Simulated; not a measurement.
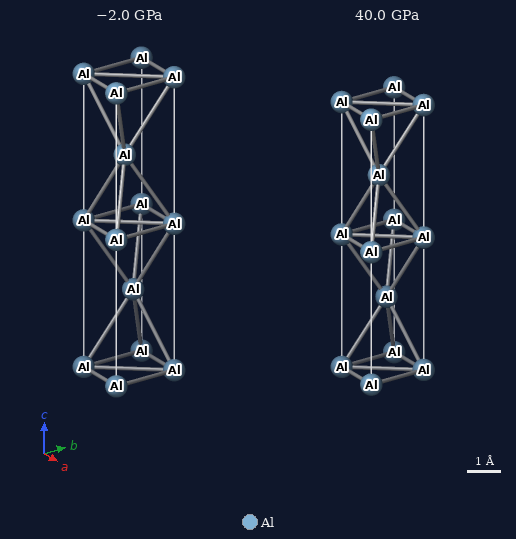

A crystal of Al (set up in P6_3/mmc), relaxed (cell and atoms) at several target pressures. The picture shows the first and the last member. A ball-and-stick model of the cell of the calculation, seen slightly off an axis.

Computed with an electronic-structure code: DFT PBEsol, scalar-relativistic, plane waves, PAW. (plane-wave cutoff 420 eV; k-point mesh 18 × 18 × 6; occupations gaussian; smearing width 0.1 eV; no spin polarisation; cell and atoms relaxed; force threshold 0.008 eV/Å)

| pressure (GPa) | volume (Å³/atom) | a (Å) | c (Å) |
| --- | --- | --- | --- |
| −2.0 | 16.662 | 2.861 | 9.404 |
| 0.0 | 16.236 | 2.836 | 9.322 |
| 2.0 | 15.867 | 2.815 | 9.246 |
| 5.0 | 15.384 | 2.787 | 9.147 |
| 10.0 | 14.717 | 2.746 | 9.012 |
| 20.0 | ? | ? | ? |
| 40.0 | 12.370 | 2.592 | 8.501 |

> Fill in the missing row.

Murnaghan's form V = V₀(1 + B′P/B₀)^(−1/B′), with V₀ = 16.236 Å³ from the row at zero pressure, fits the other rows with B₀ = 83.3 GPa and B′ = 3.85 (largest miss 0.012 Å³). At 20.0 GPa it gives 16.236 × (1 + 3.85 × 20.0/83.3)^(−1/3.85) = 13.697 Å³ per atom. The calculation gives 13.712 Å³/atom (a = 2.682 Å, c = 8.804 Å). The estimate is 0.015 Å³/atom too low. From the first member to the last: Al–Al 2.873 → 2.599 Å.

The whole series:

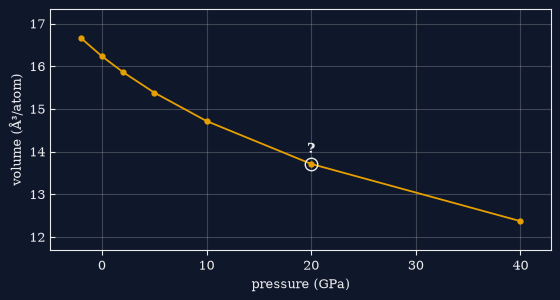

Whether another phase lies lower wasn't checked.

Time and hardware: 7 of the runs behind this (inputs of 4 atoms) took 13 to 37 s of wall time each (median 21 s), on one thread of Arm Neoverse V1 or Intel Xeon Platinum 8488C (Sapphire Rapids). Among them: PBEsol cell relaxation, 37 s. Launch command: `dft run input.yaml --threads 1 --pin off --max-ram 2560MiB --backend cpu --events-out ev --progress --plain --runs-dir out`. The hosts were shared, so the times are rough. The program was a development build.
